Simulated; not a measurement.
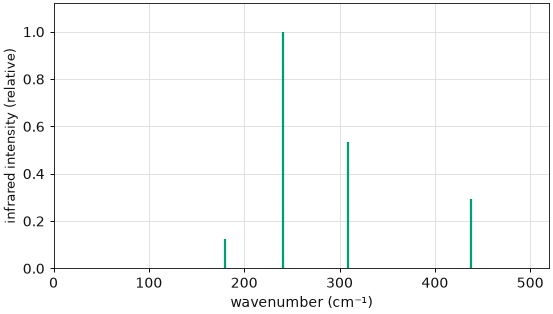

The figure shows the infrared spectrum of the zone-centre phonons. The spectrum is scaled to its strongest line. These are zero-field (TO) frequencies; inactive modes don't show.

Method: perturbation theory at the zone centre of a relaxed insulator, optical modes (intensities summed over a level), dielectric tensors and Born charges, a negative frequency is imaginary, spin-unpolarised plane waves. Level: PBEsol.

> For which of these solids was it computed?
A. AgI, P6_3mc (No. 186), 33.6 Å³/atom
B. CuRhO₂, R-3m (No. 166), 11.5 Å³/atom
C. Li₃As, P6_3/mmc (No. 194), 15.7 Å³/atom

C, Li₃As: strongest line at 240.3, highest clear line at 437.6 cm⁻¹. The others give: CuRhO₂, strongest line at 580.6, highest clear line at 686.4 cm⁻¹; AgI, strongest line at 108.4, highest clear line at 108.4 cm⁻¹.

For AgI, limits of the calculation: response not fully shown to be converged on the k mesh.

For CuRhO₂, limits of the calculation: response not fully shown to be converged on the k mesh.

For Li₃As, limits of the calculation: response not fully shown to be converged on the k mesh.

Cost: 3 timed runs behind this (PBEsol phonon) took 2.6 to 3.1 min of wall time each, on 2 threads of AMD EPYC 7R13 (Zen 3). Launch command: `dft run input.yaml --threads 2 --pin off --max-ram 29491MiB --backend cpu --events-out ev --progress --plain --runs-dir out`. The hosts were shared, and the program was a development build.
